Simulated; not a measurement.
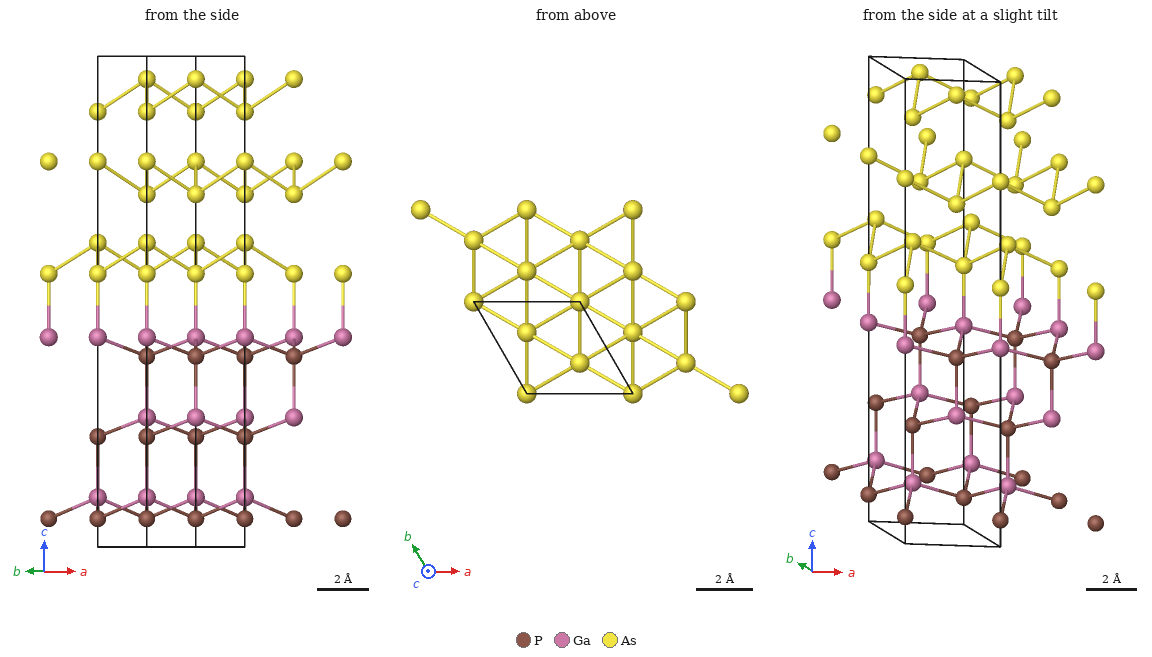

A ball-and-stick picture of a periodic stack of two materials, seen from the side, from above and from the side at a slight tilt; the box is the simulation cell in a reduced setting, and 2×2 cells are drawn in the plane (a layer on the cell's face shows at both ends).

Describe the two parts of the stack.

Answer. GaP (1 1 1) (F-43m, 6 atoms) and As (0 0 1) (R-3m, 6 atoms).

Give the in-plane cell and the period of the stack.

Answer. The in-plane vectors are 3.85 and 3.85 Å long, those of GaP, to which As is strained; the stack repeats after 19.3 Å.

The atoms and the stacking vector were relaxed with DFT PBE+D3(BJ), scalar-relativistic, plane waves, PAW, the in-plane cell held. The two parents, named as they started, are listed structures, not always the stable forms, and thin layers can change their stacking on relaxation.

Cost: the PBE+D3(BJ) cell relaxation behind this (12 atoms in its input) took 2.7 min on 4 threads of Intel Xeon 6975P-C (Granite Rapids), with a peak memory of 1.3 GiB. The host was shared with other jobs. The program was a development build.
